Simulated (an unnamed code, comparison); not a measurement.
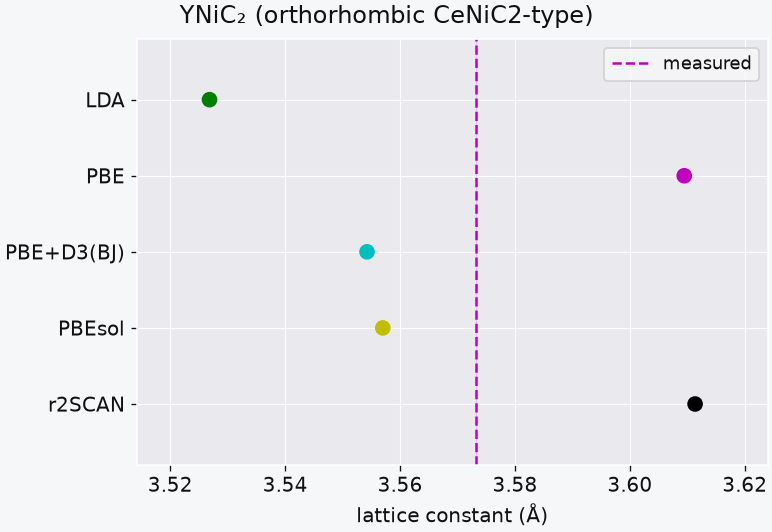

Computed with the unnamed code: density functional and related methods for the ideal system with static nuclei, beside a published experiment.

Figure. Lattice constant a (Amm2, standard setting) by several levels of theory beside the measured value for YNiC₂ (orthorhombic CeNiC2-type), space group Amm2 (No. 38).

The measurement: powder XRD, LeBail refinement; arc-melted and annealed at 900 C.

Settings: LDA: 420 eV, k mesh 12×12×12, own relaxed cell; PBE: 420 eV, k mesh 12×12×12, own relaxed cell; PBE+D3(BJ): 420 eV, k mesh 12×12×12, own relaxed cell; PBEsol: 420 eV, k mesh 12×12×12, own relaxed cell; r2SCAN: 500 eV, k mesh 12×12×12, own relaxed cell.

The measured value is 3.5733 ± 0.0001 Å. About equally near: PBEsol; PBE+D3(BJ). From nearest to farthest: PBEsol 3.557 (−0.5 %); PBE+D3(BJ) 3.554 (−0.5 %); PBE 3.609 (+1.0 %); r2SCAN 3.611 (+1.1 %); LDA 3.527 (−1.3 %) (values in Å). The measurement lies within the span of the levels: LDA falls short and PBE overshoots, the usual pattern of over- and underbinding.

Caveats: about the measurement: measurement temperature not stated; if room temperature, sample is below its CDW transition (318 K); about the measurement and the calculation: same cell length in the same Amm2 setting; measured value probably at room temperature, computed one static; runs made as convergence tests (coarser mesh, lower cutoff, thinner slab) are left out here.

Notes kept with the whole set of runs made for this paper; some concern runs or levels that aren't shown here:
- Warning in the output of PBE, cutoff lowered to 240 eV probe on 6×6×6, PBE, cutoff lowered to 240 eV prerelax on 6×6×6, PBE, cutoff lowered to 240 eV relax on 12×12×12, PBE, cutoff lowered to 240 eV tightm on 12×12×12: Warning: basis.ecutwfc = 240 eV is below the records' recommended 420 eV, and the density's cutoff is lower with it unless basis.ecutrho_ratio is high enough to keep the records' density cutoff: compare with a run at a higher cutoff
- The levels marked 'coarse k mesh' or 'cutoff lowered' are unconverged on purpose, to show what the saving costs.
- The runs used are flagged as follows: the cutoff lies below the one recommended for the datasets (PBE, cutoff lowered to 240 eV probe on 6×6×6, PBE, cutoff lowered to 240 eV prerelax on 6×6×6, PBE, cutoff lowered to 240 eV relax on 12×12×12, PBE, cutoff lowered to 240 eV tightm on 12×12×12).
- The levels differ in their occupations: smearing of 0.15 eV for PBE, coarse k mesh, PBE, cutoff lowered to 240 eV, PBE, PBEsol, r2SCAN; smearing of 0.1 eV for LDA, PBE+D3(BJ).

Cost: 16 of the runs behind this (unnamed code; inputs of 4 atoms) took 3.2 s to 13 min of wall time each (median 2.1 min), on 1 to 4 threads of various Arm Neoverse and Intel Xeon processors. Of these: PBEsol single point, 3.2 s on 2 threads; PBE single point (2 runs), 3.3 to 4.8 s each on one thread; PBEsol cell relaxation (2 runs), 2 to 2.4 min each on 2 threads; PBE cell relaxation (6 runs), 42 s to 13 min each on 1 to 2 threads; LDA cell relaxation, 3.3 min on 2 threads; PBE+D3(BJ) cell relaxation, 3.4 min on 2 threads. Launch command of the longest: `dft run input.yaml --threads 1 --pin off --max-ram 2560MiB --backend cpu --events-out ev --progress --plain --runs-dir out`. The times give a sense of scale, and aren't a controlled comparison. The hosts were shared with other jobs. The unnamed code was a development build.
